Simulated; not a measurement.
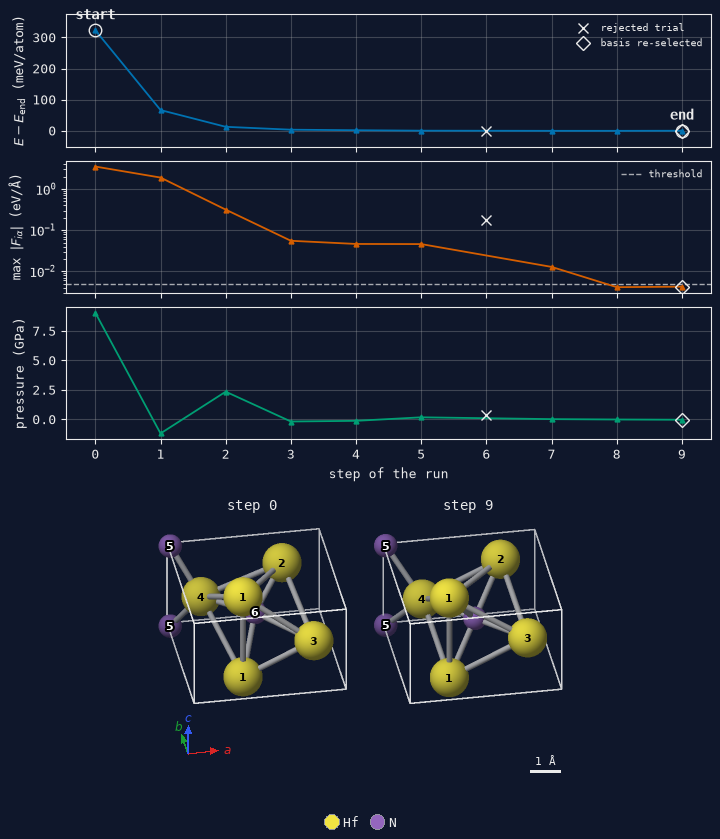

First and last geometry of a relaxation of crystalline Hf$_{2}$N (set up in P1), with the history of the run. Style: ball-and-stick. Shown: the cell of the calculation, from a free direction.

Case: cure: more steps.

Computed with an electronic-structure code, DFT PBEsol, scalar-relativistic, plane waves, PAW.

The input:
```yaml
crystal:
  lattice:
    - [5.31312402, 0.0, 0.0]
    - [0.0, 5.31312402, 0.0]
    - [0.0, 0.0, 3.24209839]
  atoms:
    - { symbol: Hf, position: [0.3715028659, 0.2769446033, -0.0113905106] }
    - { symbol: Hf, position: [0.7061062572, 0.7170145797, -0.0869319764] }
    - { symbol: Hf, position: [0.8198685176, 0.1783033763, 0.458769788] }
    - { symbol: Hf, position: [0.1888798726, 0.8022607137, 0.4962981863] }
    - { symbol: "N", position: [0.0161016348, -0.0284754533, -0.0119800679] }
    - { symbol: "N", position: [0.4933816734, 0.521964443, 0.5239981632] }
basis:
  ecutwfc: 420
kpoints:
  mp_grid: { grid: [4, 4, 6] }
hamiltonian:
  xc: pbesol
scf:
  occupations: { method: gaussian, width: 0.1 }
output:
  forces: true
  stress: true
  eigenvalues: true
relax:
  adjacent_minimum: "off"
  f_tol: 0.005
  max_steps: 100
  cell: { stress_tol: 0.05 }
```

Launched with:
```bash
dft run input.yaml --threads 1 --pin off --max-ram 2560MiB --backend cpu --events-out ev --progress --plain --runs-dir out
```

**Did the run converge, and what did it change?**

It converged. After 7 accepted moves (9 points after the start) the energy has fallen by 323 meV per atom. Largest force component: 3.5 eV/Å at the start, 0.0042 eV/Å at the end. The pressure goes from 9.04 to −0.03 GPa. The line search rejected the trial step at point 6 of the run, counted from 0. At 1 point the geometry stayed and the basis and grid were re-selected for the new cell (energy shift of 0.3 meV per atom at most each time). The largest move relative to the cell is that of Hf1, 0.33 Å roughly along [−3 1 −1]. Largest moves by element: Hf 0.33 Å, N 0.24 Å. The volume changes by −1.2 %, with a 5.313 → 5.297 Å (−0.3 %), b 5.313 → 5.296 Å (−0.3 %), c 3.242 → 3.225 Å (−0.5 %). Some distances before and after: Hf1–Hf2 3.474 → 3.804 Å, Hf3–N6 2.527 → 2.208 Å, Hf1–Hf3 3.437 → 3.137 Å, Hf2–Hf3 3.419 → 3.137 Å. Among the angles between lasting bonds that change: Hf1–N6–Hf2 161.8° → 180.0°, Hf1–N6–Hf3 73.5° → 90.0°, Hf1–N6–Hf2 165.0° → 180.0°. The space group (tolerance 0.01 Å) goes from P1 (No. 1) to P4_2/mnm (No. 136).

```tsv
step	E − E(0), meV/atom	largest force component, eV/Å	pressure, GPa	volume, Å³/atom	note
0	0.00	3.5323	9.04	15.254	
1	-256.49	1.9051	-1.19	15.367	
2	-310.37	0.3161	2.35	14.827	
3	-319.69	0.0552	-0.18	15.049	
4	-321.36	0.0461	-0.12	15.069	
5	-322.81	0.0458	0.18	15.060	
6	-322.32	0.1765	0.36	15.040	rejected
7	-323.30	0.0128	0.02	15.075	
8	-323.31	0.0041	-0.01	15.078	
9	-323.02	0.0042	-0.03	15.078	same geometry, new basis
```

The PBEsol cell relaxation behind this (6 atoms in its input) took 9.2 min (wall time) on one thread of Arm Neoverse V1, with a peak memory of 0.54 GiB. The host was shared with other jobs. The program was a development build.
